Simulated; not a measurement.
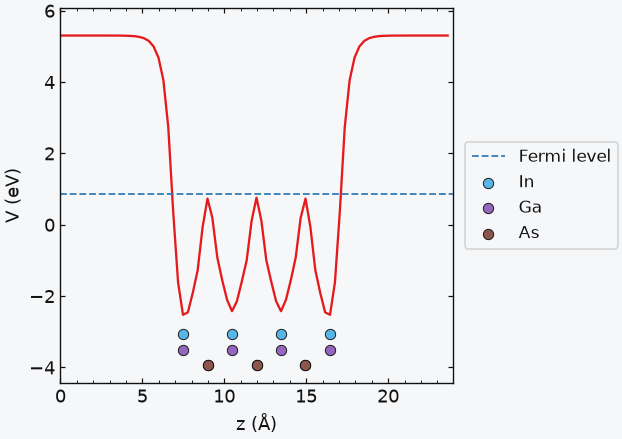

What does the plot show?

Plane-averaged electrostatic potential energy of an electron across the slab; circles at the bottom mark the heights of the atoms. System: a (110) slab cut from InGaAs₂ (P-4m2), unrelaxed, of composition In₂Ga₂As₃ (not the bulk's), ended by InGa planes, 14 atoms in the cell. Level of theory: DFT PBE, scalar-relativistic, plane waves, PAW, no spin polarisation, 6×6×1 k mesh, Gaussian smearing of 0.1 eV.

The work function is 4.45 eV, the same on both faces. The two vacuum levels agree, so the slab has no net dipole along its normal. The outermost atoms are 8.9 Å apart, which leaves 15.0 Å of vacuum in a cell 23.9 Å high.

The atoms aren't at rest in this cell (largest force 0.7 eV/Å), so the relaxed material can differ.

Time and hardware: the PBE single point behind this (14 atoms in its input) took 4.4 min of wall time on one thread of Intel Xeon Platinum 8259CL (Skylake/Cascade Lake), with a peak memory of 1.9 GiB. The host was shared, and the program was a development build.
